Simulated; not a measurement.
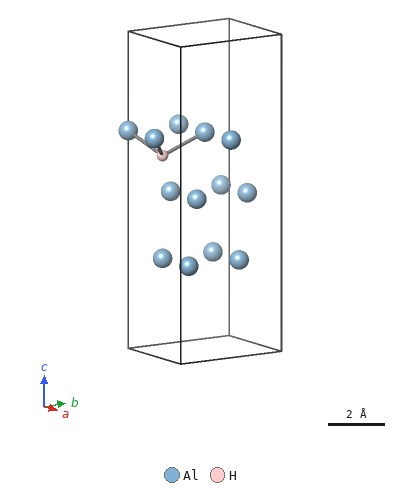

Figure 1. The input geometry (ball-and-stick view of the cell of the calculation, with the vacuum cut short, seen slightly off an axis). An atom can appear more than once, as a periodic image.

Geometry relaxation of Al$_{12}$H (part 1 of 2)

- system: Al$_{12}$H (slab, 13 atoms in the cell)
- method: DFT LDA, scalar-relativistic, plane waves, PAW, no spin polarisation

The structure derives from an entry of the Crystallography Open Database. The input holds or restrains some coordinates.

## Input file
```yaml
crystal:
  lattice:
    - [5.6336864728, 0.0, 0.0]
    - [-2.8168432364, 4.8789156024, 0.0]
    - [0.0, 0.0, 20.0321727773]
  atoms:
    - { symbol: Al, position: [0.3333333333, 0.1666666667, 0.1996787889] }
    - { symbol: Al, position: [0.3333333333, 0.6666666667, 0.1996787889] }
    - { symbol: Al, position: [0.8333333333, 0.1666666667, 0.1996787889] }
    - { symbol: Al, position: [0.8333333333, 0.6666666667, 0.1996787889] }
    - { symbol: Al, position: [0.1666666667, 0.3333333333, 0.312809709] }
    - { symbol: Al, position: [0.1666666667, 0.8333333333, 0.312809709] }
    - { symbol: Al, position: [0.6666666667, 0.3333333333, 0.312809709] }
    - { symbol: Al, position: [0.6666666667, 0.8333333333, 0.312809709] }
    - { symbol: Al, position: [0.0, 0.0, 0.4259234818] }
    - { symbol: Al, position: [0.0, 0.5, 0.4259234818] }
    - { symbol: Al, position: [0.5, 0.0, 0.4259234818] }
    - { symbol: Al, position: [0.5, 0.5, 0.4259234818] }
    - { symbol: H, position: [0.3333333333, 0.1666666667, 0.3862802319] }
basis:
  ecutwfc: 420
kpoints:
  mp_grid: { grid: [6, 6, 1] }
hamiltonian:
  xc: lda
scf:
  occupations: { method: gaussian, width: 0.1 }
output:
  forces: true
  eigenvalues: true
relax:
  adjacent_minimum: "off"
  f_tol: 0.025
  max_steps: 16
  constraints:
    - { sites: [0, 1, 2, 3, 4, 5, 6, 7, 8, 9, 10, 11] }
    - { sites: [12], fix: xy }
efield:
  axis: 3
  dipole_correction: true
  ramp_width: 0.04
```

Command:
```bash
dft run input.yaml --threads 1 --pin off --max-ram 3072MiB --backend cpu --events-out ev --progress --plain --runs-dir out
```

## Output
```
Engine: dft, x86_64-unknown-linux-gnu
Pseudopotentials: kind: paw
Pseudopotential: Al, paw, valence charge 3, recommended cutoff 420 eV (normal), Al.paw
Pseudopotential: H, paw, valence charge 1, recommended cutoff 420 eV (normal), H.paw
Functional definition: SPW92
  exchange = slater_x
  correlation = pw_c
Crystal: 13 atoms, lattice volume = 550.610 Å³
Basis set: ecut = 420 eV, 10795 PW (Γ)
Bands: 32, of which v1, the nominal top of the filled ones, is band 19 counted from 1 (18 counted from 0)
Symmetry: 6 space group operations
Space group: P3m1 (ITA 156), of the structure as read, at distance tolerance 8.2e-5 Å
k-points: 7 of 36 (time reversal used)
Non-local potential: Al, projectors of the file, l = 0: 2, l = 1: 2, l = 2: 1
Non-local potential: H, projectors of the file, l = 0: 2, l = 1: 1
PAW form: soft (Blöchl's): semilocal exchange-correlation on the pseudo side does not see the compensation charge
PAW frozen core: Al, regenerated for the run's functional, and the local potential with it (the file was generated under x = pbe(κ = 0.804, μ = 0.2195149727645171), c = pbe(β = 0.06672455060314922))
PAW one-centre angular grid: Al, 110 points (default); XC on 64 Gauss nodes
PAW one-centre angular grid: H, 110 points (default); XC on 64 Gauss nodes
Initial density: superposition of atomic densities (neutral atoms: chi_scale 0, normalization atom), corrected by the library's trained network
Initial wavefunctions: pseudopotential atomic-orbital guess
Functional: x = slater, c = lda
SCF iter   1: F=—  HF=-6166.179280 eV  |F-HF|=—  |Δ(HF+E_count)|=         —  Δρ=3.55e-3  dr2=5.95e-1  ethr=1.77e-3  p=-0.023 e·Å  D=-7.49e-3 V/Å  ΔV_dip=0.15 eV  dr2_dipole=1.07e-4  V_vac-E_F(+/−)=4.45/4.30 eV  ⟨swp⟩=13.6  Hψ=1546  notcnv=0
efield: sawtooth ramp at fractional position 0.7928 (placed from the atoms, in the widest stretch of the axis that holds none; the zero of the levels goes with the place), width 0.0400; the density the first Hamiltonian is built on has a dipole p = -0.023 e·Å; the dipole correction subtracts the counter field D = -7.49e-3 V/Å, which shifts the + side's vacuum level by +0.15 eV against the − side's; the planar-averaged density in the ramp window peaks in size at 1.5e-5 e/Å³
preconditioner: auto → LDOS  [insulator: Δε(μ)=0.196 eV  Ē_g=6.676 eV  σ=0.100 eV  W_gap=0.59  n_scr=52 (ndim 8)  ℏωp=9.6 eV  f_vac=0.521  D(μ)=6.63/eV (n_scr^D=38)  ε∞_Penn≈3.1  β→1.0]
SCF iter   2: F=—  HF=-6166.093500 eV  |F-HF|=—  |Δ(HF+E_count)|=   8.58e-2  Δρ=1.45e-3  dr2=2.95e-2  ethr=1.61e-3  p=-0.008 e·Å  D=-2.65e-3 V/Å  ΔV_dip=0.05 eV  dr2_dipole=3.07e-3  V_vac-E_F(+/−)=4.11/4.06 eV  ⟨swp⟩=2.3  Hψ=336  notcnv=0  defer=31
SCF iter   3: F=—  HF=-6166.092952 eV  |F-HF|=—  |Δ(HF+E_count)|=   5.48e-4  Δρ=5.01e-4  dr2=7.19e-3  ethr=7.97e-5  p=-0.006 e·Å  D=-1.87e-3 V/Å  ΔV_dip=0.04 eV  dr2_dipole=1.47e-9  V_vac-E_F(+/−)=4.09/4.05 eV  ⟨swp⟩=2.4  Hψ=349  notcnv=0  defer=34
SCF iter   4: F=—  HF=-6166.092182 eV  |F-HF|=—  |Δ(HF+E_count)|=   7.70e-4  Δρ=1.35e-4  dr2=6.57e-4  ethr=1.94e-5  p=-0.004 e·Å  D=-1.43e-3 V/Å  ΔV_dip=0.03 eV  dr2_dipole=1.03e-4  V_vac-E_F(+/−)=4.06/4.03 eV  ⟨swp⟩=2.9  Hψ=360  notcnv=0  defer=34
SCF iter   5: F=—  HF=-6166.092145 eV  |F-HF|=—  |Δ(HF+E_count)|=   3.73e-5  Δρ=4.17e-5  dr2=2.43e-5  ethr=1.77e-6  p=-0.005 e·Å  D=-1.58e-3 V/Å  ΔV_dip=0.03 eV  dr2_dipole=7.95e-7  V_vac-E_F(+/−)=4.06/4.03 eV  ⟨swp⟩=2.4  Hψ=314  notcnv=0  defer=34
SCF iter   6: F=-6166.092139 eV  HF=-6166.092143 eV  |F-HF|=3.84e-6  |Δ(HF+E_count)|=   2.49e-6  Δρ=1.52e-5  dr2=5.46e-6  ethr=4.22e-8  p=-0.005 e·Å  D=-1.56e-3 V/Å  ΔV_dip=0.03 eV  dr2_dipole=6.13e-7  V_vac-E_F(+/−)=4.06/4.03 eV  ⟨swp⟩=21.4  Hψ=1535  notcnv=0
SCF 1 converged in 6 iterations: F = -6166.092139 eV  dr2 = 5.46e-6
  greatest PAW one-centre occupation: 0.476 electrons in one spin orbital (limit 2), on the Al atom at site 11 (counted from 0), in its partial waves of l = 0
relax step   1: F+E_penalty+E_count = -6166.09213870 eV  Δ(F+E_penalty+E_count) = +0.000e0 eV  max|allowed force component| = 2.683e-1 eV/Å  Δτ_max = 0.0000 Å  (6 SCF iters, dr2 threshold 1.56e-5 eV, accepted)
Initial density: handed on by an earlier stage of this run
Initial wavefunctions: those handed on with the density
iter 1 solved again at ethr=8.64e-6 eV; its pass at ethr=3.10e-3 eV (dr2=3.19e-3 eV) is discarded
SCF iter   1: F=—  HF=-6166.105546 eV  |F-HF|=—  |Δ(HF+E_count)|=         —  Δρ=8.68e-4  dr2=3.38e-3  ethr=8.64e-6  p=-0.005 e·Å  D=-1.56e-3 V/Å  ΔV_dip=0.03 eV  dr2_dipole=9.97e-6  V_vac-E_F(+/−)=4.07/4.04 eV  ⟨swp⟩=2.3  Hψ=769  notcnv=0  defer=24
efield: sawtooth ramp at fractional position 0.7928 (handed on by an earlier solve), width 0.0400; the density the first Hamiltonian is built on has a dipole p = -0.005 e·Å; the dipole correction subtracts the counter field D = -1.56e-3 V/Å, which shifts the + side's vacuum level by +0.03 eV against the − side's; the planar-averaged density in the ramp window peaks in size at 4.4e-7 e/Å³
preconditioner: auto → LDOS  [metal: Δε(μ)=0.033 eV  Ē_g=6.607 eV  σ=0.100 eV  W_gap=0.18  n_scr=52 (ndim 8)  ℏωp=9.6 eV  f_vac=0.523  D(μ)=6.61/eV (n_scr^D=38)  β→1.0]
SCF iter   2: F=—  HF=-6166.104604 eV  |F-HF|=—  |Δ(HF+E_count)|=   9.43e-4  Δρ=2.01e-4  dr2=4.37e-4  ethr=8.64e-6  p=-0.005 e·Å  D=-1.75e-3 V/Å  ΔV_dip=0.04 eV  dr2_dipole=1.23e-6  V_vac-E_F(+/−)=4.07/4.04 eV  ⟨swp⟩=2.1  Hψ=313  notcnv=0  defer=24
SCF iter   3: F=—  HF=-6166.104583 eV  |F-HF|=—  |Δ(HF+E_count)|=   2.02e-5  Δρ=6.77e-5  dr2=3.99e-5  ethr=1.18e-6  p=-0.005 e·Å  D=-1.58e-3 V/Å  ΔV_dip=0.03 eV  dr2_dipole=1.47e-7  V_vac-E_F(+/−)=4.07/4.04 eV  ⟨swp⟩=2.0  Hψ=332  notcnv=0  defer=24
SCF iter   4: F=-6166.104584 eV  HF=-6166.104585 eV  |F-HF|=8.58e-7  |Δ(HF+E_count)|=   1.72e-6  Δρ=1.92e-5  dr2=3.29e-6  ethr=1.22e-8  p=-0.005 e·Å  D=-1.59e-3 V/Å  ΔV_dip=0.03 eV  dr2_dipole=2.65e-9  V_vac-E_F(+/−)=4.07/4.04 eV  ⟨swp⟩=18.7  Hψ=1453  notcnv=0
SCF 2 converged in 4 iterations: F = -6166.104584 eV  dr2 = 3.29e-6
relax step   2: F+E_penalty+E_count = -6166.10458421 eV  Δ(F+E_penalty+E_count) = -1.245e-2 eV  max|allowed force component| = 2.297e-1 eV/Å  Δτ_max = 0.0500 Å  (4 SCF iters, dr2 threshold 4.50e-6 eV, accepted)
SCF iter   1: F=—  HF=-6166.152441 eV  |F-HF|=—  |Δ(HF+E_count)|=         —  Δρ=3.40e-3  dr2=5.94e-2  ethr=1.46e-3  p=-0.005 e·Å  D=-1.59e-3 V/Å  ΔV_dip=0.03 eV  dr2_dipole=1.40e-3  V_vac-E_F(+/−)=4.09/4.06 eV  ⟨swp⟩=3.4  Hψ=617  notcnv=0  defer=28
efield: sawtooth ramp at fractional position 0.7928 (handed on by an earlier solve), width 0.0400; the density the first Hamiltonian is built on has a dipole p = -0.005 e·Å; the dipole correction subtracts the counter field D = -1.59e-3 V/Å, which shifts the + side's vacuum level by +0.03 eV against the − side's; the planar-averaged density in the ramp window peaks in size at 3.9e-7 e/Å³
preconditioner: auto → LDOS  [metal: Δε(μ)=0.037 eV  Ē_g=6.596 eV  σ=0.100 eV  W_gap=0.20  n_scr=52 (ndim 8)  ℏωp=9.6 eV  f_vac=0.523  D(μ)=8.10/eV (n_scr^D=52)  β→1.0]
SCF iter   2: F=—  HF=-6166.135256 eV  |F-HF|=—  |Δ(HF+E_count)|=   1.72e-2  Δρ=8.34e-4  dr2=7.27e-3  ethr=1.60e-4  p=-0.007 e·Å  D=-2.23e-3 V/Å  ΔV_dip=0.04 eV  dr2_dipole=5.97e-5  V_vac-E_F(+/−)=4.10/4.05 eV  ⟨swp⟩=2.0  Hψ=414  notcnv=0  defer=32
SCF iter   3: F=—  HF=-6166.134995 eV  |F-HF|=—  |Δ(HF+E_count)|=   2.61e-4  Δρ=2.80e-4  dr2=9.80e-4  ethr=1.96e-5  p=-0.005 e·Å  D=-1.60e-3 V/Å  ΔV_dip=0.03 eV  dr2_dipole=5.66e-5  V_vac-E_F(+/−)=4.08/4.05 eV  ⟨swp⟩=2.0  Hψ=328  notcnv=0  defer=32
SCF iter   4: F=—  HF=-6166.134890 eV  |F-HF|=—  |Δ(HF+E_count)|=   1.05e-4  Δρ=8.70e-5  dr2=8.43e-5  ethr=2.65e-6  p=-0.005 e·Å  D=-1.52e-3 V/Å  ΔV_dip=0.03 eV  dr2_dipole=1.73e-6  V_vac-E_F(+/−)=4.08/4.05 eV  ⟨swp⟩=2.0  Hψ=329  notcnv=0  defer=32
SCF iter   5: F=—  HF=-6166.134882 eV  |F-HF|=—  |Δ(HF+E_count)|=   7.83e-6  Δρ=2.97e-5  dr2=1.34e-5  ethr=2.28e-7  p=-0.005 e·Å  D=-1.57e-3 V/Å  ΔV_dip=0.03 eV  dr2_dipole=1.21e-8  V_vac-E_F(+/−)=4.08/4.05 eV  ⟨swp⟩=2.6  Hψ=323  notcnv=0  defer=32
SCF iter   6: F=-6166.134880 eV  HF=-6166.134881 eV  |F-HF|=6.17e-7  |Δ(HF+E_count)|=   1.32e-6  Δρ=8.16e-6  dr2=1.08e-6  ethr=8.91e-9  p=-0.005 e·Å  D=-1.52e-3 V/Å  ΔV_dip=0.03 eV  dr2_dipole=6.45e-8  V_vac-E_F(+/−)=4.08/4.05 eV  ⟨swp⟩=21.3  Hψ=1571  notcnv=0
SCF 3 converged in 6 iterations: F = -6166.134880 eV  dr2 = 1.08e-6
  greatest PAW one-centre occupation: 0.476 electrons in one spin orbital (limit 2), on the Al atom at site 8 (counted from 0), in its partial waves of l = 0
relax step   3: F+E_penalty+E_count = -6166.13488028 eV  Δ(F+E_penalty+E_count) = -3.030e-2 eV  max|allowed force component| = 7.817e-2 eV/Å  Δτ_max = 0.2000 Å  (6 SCF iters, dr2 threshold 3.30e-6 eV, accepted)
SCF iter   1: F=—  HF=-6166.145601 eV  |F-HF|=—  |Δ(HF+E_count)|=         —  Δρ=2.00e-3  dr2=2.32e-2  ethr=5.28e-4  p=-0.005 e·Å  D=-1.52e-3 V/Å  ΔV_dip=0.03 eV  dr2_dipole=1.01e-3  V_vac-E_F(+/−)=4.08/4.05 eV  ⟨swp⟩=2.9  Hψ=537  notcnv=0  defer=35
efield: sawtooth ramp at fractional position 0.7928 (handed on by an earlier solve), width 0.0400; the density the first Hamiltonian is built on has a dipole p = -0.005 e·Å; the dipole correction subtracts the counter field D = -1.52e-3 V/Å, which shifts the + side's vacuum level by +0.03 eV against the − side's; the planar-averaged density in the ramp window peaks in size at 2.3e-7 e/Å³
preconditioner: auto → LDOS  [metal: Δε(μ)=0.041 eV  Ē_g=6.593 eV  σ=0.100 eV  W_gap=0.23  n_scr=52 (ndim 8)  ℏωp=9.6 eV  f_vac=0.523  D(μ)=8.01/eV (n_scr^D=52)  β→1.0]
SCF iter   2: F=—  HF=-6166.138914 eV  |F-HF|=—  |Δ(HF+E_count)|=   6.69e-3  Δρ=5.38e-4  dr2=2.99e-3  ethr=6.28e-5  p=-0.006 e·Å  D=-1.85e-3 V/Å  ΔV_dip=0.04 eV  dr2_dipole=8.06e-5  V_vac-E_F(+/−)=4.08/4.04 eV  ⟨swp⟩=2.0  Hψ=414  notcnv=0  defer=34
SCF iter   3: F=—  HF=-6166.138881 eV  |F-HF|=—  |Δ(HF+E_count)|=   3.28e-5  Δρ=1.64e-4  dr2=4.50e-4  ethr=8.09e-6  p=-0.005 e·Å  D=-1.50e-3 V/Å  ΔV_dip=0.03 eV  dr2_dipole=3.69e-5  V_vac-E_F(+/−)=4.07/4.04 eV  ⟨swp⟩=2.0  Hψ=328  notcnv=0  defer=34
SCF iter   4: F=—  HF=-6166.138856 eV  |F-HF|=—  |Δ(HF+E_count)|=   2.48e-5  Δρ=4.41e-5  dr2=3.20e-5  ethr=1.22e-6  p=-0.004 e·Å  D=-1.45e-3 V/Å  ΔV_dip=0.03 eV  dr2_dipole=3.39e-6  V_vac-E_F(+/−)=4.07/4.04 eV  ⟨swp⟩=2.0  Hψ=315  notcnv=0  defer=34
SCF iter   5: F=—  HF=-6166.138855 eV  |F-HF|=—  |Δ(HF+E_count)|=   1.23e-6  Δρ=1.35e-5  dr2=4.15e-6  ethr=8.65e-8  p=-0.005 e·Å  D=-1.48e-3 V/Å  ΔV_dip=0.03 eV  dr2_dipole=9.20e-8  V_vac-E_F(+/−)=4.07/4.04 eV  ⟨swp⟩=2.4  Hψ=318  notcnv=0  defer=34
SCF iter   6: F=-6166.138855 eV  HF=-6166.138855 eV  |F-HF|=4.70e-9  |Δ(HF+E_count)|=   3.08e-7  Δρ=4.36e-6  dr2=2.59e-7  ethr=1.91e-9  p=-0.004 e·Å  D=-1.45e-3 V/Å  ΔV_dip=0.03 eV  dr2_dipole=5.29e-10  V_vac-E_F(+/−)=4.07/4.04 eV  ⟨swp⟩=18.1  Hψ=1459  notcnv=0
SCF 4 converged in 6 iterations: F = -6166.138855 eV  dr2 = 2.59e-7
relax step   4: F+E_penalty+E_count = -6166.13885475 eV  Δ(F+E_penalty+E_count) = -3.974e-3 eV  max|allowed force component| = 1.263e-2 eV/Å  Δτ_max = 0.1148 Å  (6 SCF iters, dr2 threshold 7.08e-7 eV, accepted)
iter 1 solved again at ethr=7.01e-10 eV; its pass at ethr=3.10e-3 eV (dr2=2.59e-7 eV) is discarded
SCF iter   1: F=—  HF=-6166.138855 eV  |F-HF|=—  |Δ(HF+E_count)|=         —  Δρ=4.35e-6  dr2=2.59e-7  ethr=7.01e-10  p=-0.004 e·Å  D=-1.45e-3 V/Å  ΔV_dip=0.03 eV  dr2_dipole=5.17e-10  V_vac-E_F(+/−)=4.07/4.04 eV  ⟨swp⟩=1.0  Hψ=616  notcnv=0
efield: sawtooth ramp at fractional position 0.7928 (handed on by an earlier solve), width 0.0400; the density the first Hamiltonian is built on has a dipole p = -0.004 e·Å; the dipole correction subtracts the counter field D = -1.45e-3 V/Å, which shifts the + side's vacuum level by +0.03 eV against the − side's; the planar-averaged density in the ramp window peaks in size at 5.1e-7 e/Å³
preconditioner: auto → LDOS  [metal: Δε(μ)=0.038 eV  Ē_g=6.590 eV  σ=0.100 eV  W_gap=0.21  n_scr=52 (ndim 8)  ℏωp=9.6 eV  f_vac=0.523  D(μ)=8.15/eV (n_scr^D=52)  β→1.0]
SCF iter   2: F=—  HF=-6166.138855 eV  |F-HF|=—  |Δ(HF+E_count)|=   1.42e-7  Δρ=2.28e-6  dr2=1.07e-7  ethr=7.00e-10  p=-0.004 e·Å  D=-1.46e-3 V/Å  ΔV_dip=0.03 eV  dr2_dipole=1.08e-10  V_vac-E_F(+/−)=4.07/4.04 eV  ⟨swp⟩=2.0  Hψ=289  notcnv=0
SCF iter   3: F=-6166.138855 eV  HF=-6166.138855 eV  |F-HF|=9.90e-9  |Δ(HF+E_count)|=  7.24e-10  Δρ=8.86e-7  dr2=1.70e-8  ethr=2.70e-10  p=-0.004 e·Å  D=-1.45e-3 V/Å  ΔV_dip=0.03 eV  dr2_dipole=2.61e-10  V_vac-E_F(+/−)=4.07/4.04 eV  ⟨swp⟩=6.0  Hψ=749  notcnv=0
SCF 5 converged in 3 iterations: F = -6166.138855 eV  dr2 = 1.70e-8
relax step   5: F+E_penalty+E_count = -6166.13885489 eV  Δ(F+E_penalty+E_count) = -1.365e-7 eV  max|allowed force component| = 1.273e-2 eV/Å  Δτ_max = 0.0000 Å  (3 SCF iters, accepted)
```

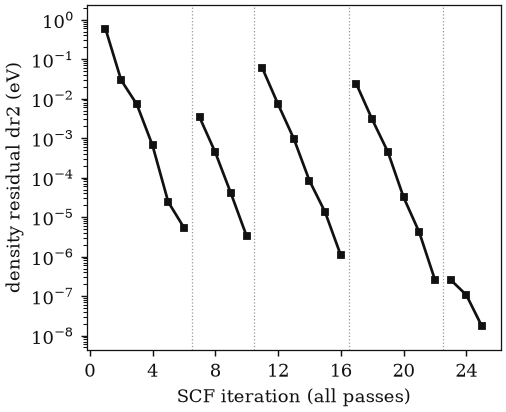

Figure 2. Convergence of the self-consistent field: density residual dr2 against the SCF iteration. The dotted lines part the SCF passes of the relaxation: geometry steps, rejected trials and re-solves on a re-selected basis. The 5 passes take 3 to 6 iterations each, 25 in all.

Run time: the LDA relaxation behind this (13 atoms in its input) took 22 s of wall time on one thread of Intel Xeon 6975P-C (Granite Rapids), with a peak memory of 0.59 GiB. The host was shared, and the program was a development build.
